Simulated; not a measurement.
System: BaF₂, space group Fm-3m, 3 atoms in the cell, a database entry, rescaled.

```cif
data_structure
_symmetry_space_group_name_H-M 'P 1'
_symmetry_Int_Tables_number 1
_cell_length_a 4.4333
_cell_length_b 4.4333
_cell_length_c 4.4333
_cell_angle_alpha 60.000
_cell_angle_beta 60.000
_cell_angle_gamma 60.000
_cell_volume 61.61
loop_
_atom_site_label
_atom_site_type_symbol
_atom_site_fract_x
_atom_site_fract_y
_atom_site_fract_z
_atom_site_occupancy
Ba1 Ba 0.00000 0.00000 0.00000 1
F1 F 0.25000 0.25000 0.25000 1
F2 F 0.75000 0.75000 0.75000 1
```

Computed with an electronic-structure code: DFT with r2SCAN, PAW plane waves, no spin polarisation, 7×7×7 k mesh, 500 eV cutoff, Gaussian smearing of 0.011 eV.

What does the calculation give for the electronic structure? The path is Γ–X–U–K–Γ–L–W–X.

An insulator. The gap along this path is 7.26 eV and indirect, from the valence-band top between K and Γ to the conduction-band bottom at Γ; the smallest direct gap is 7.34 eV, at Γ. The top valence band spans 0.2 eV and the lowest conduction band 2.5 eV; the flat valence band points to heavy, poorly mobile holes. The direct gaps are 7.34 eV at Γ, 8.14 eV at W and 7.82 eV at X. By projected weight, the top eV of the valence band is F 2p almost alone.

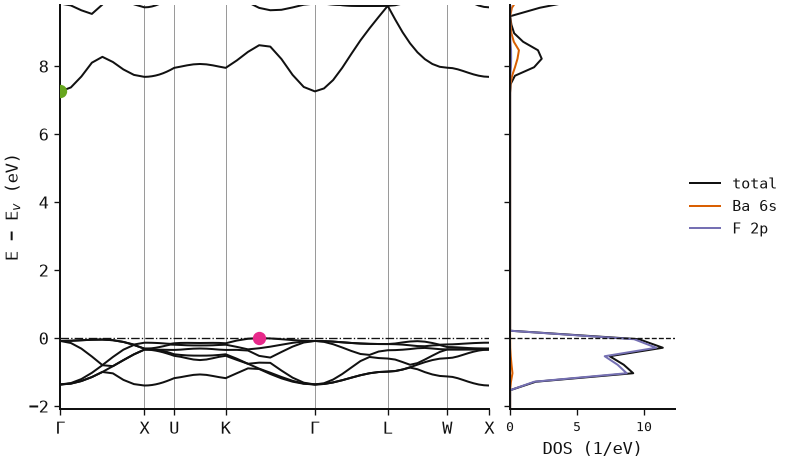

Band structure and density of states. Energies are counted from the top of the valence band. The path runs straight from each named point to the next. The partial curves are projected on Löwdin-orthogonalised atomic shells; they sum to less than the total at higher energies, where shells without a projector contribute.

Time and hardware: the run behind this (3 atoms in its input) took 16 s of wall time on one thread (processor not recorded). The program was a development build.
